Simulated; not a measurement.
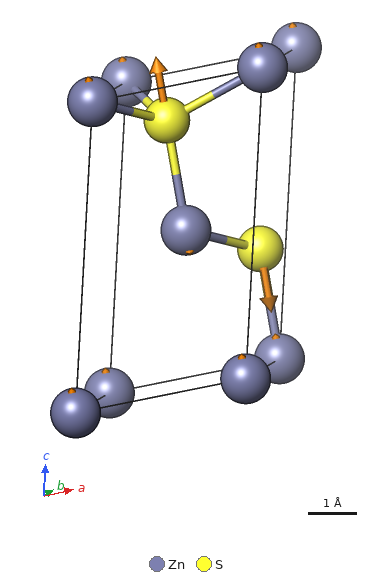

Normal modes of solid ZnS, space group F-43m (No. 216), at the zone centre of a doubled cell. The levels lie at 71 (×2), 189, 260 (×3), 274 (×2), 320 cm⁻¹. One mode is drawn. Displacements are drawn as orange arrows; their common scale and sign are arbitrary. The picture is a ball-and-stick view of the cell of the calculation, seen slightly off an axis.

Computed with DFT PBE, scalar-relativistic, plane waves, PAW. (plane-wave cutoff 420 eV; k-point mesh 12 × 12 × 8; occupations gaussian; smearing width 0.05 eV; no spin polarisation)

Frequencies are those without the non-analytic (LO–TO) term.

Question: To which level does it belong?

Answer: The level at 320 cm⁻¹. This is a non-degenerate mode, the highest level (the three translations aside). All motion is along [1 1 −3] of the drawn cell; atoms of one kind move against one another, with no net shift of any sublattice; it stretches short S–Zn bonds (2.36 Å); the kinetic energy is shared as S 97 %, Zn 3 %. It changes sign from one half of the doubled cell to the other: it belongs to the zone boundary, q = (0, 0, 1/2) in the reciprocal vectors of the undoubled cell.

Timing: the PBE phonon run behind this took 4.6 min (wall time) on 2 threads of Arm Neoverse V2, with a peak memory of 1.2 GiB. Launch command: `dft run input.yaml --threads 2 --pin off --max-ram 5120MiB --backend cpu --events-out ev --progress --plain --runs-dir out`. The host was shared, so the time is rough. The program was a development build.
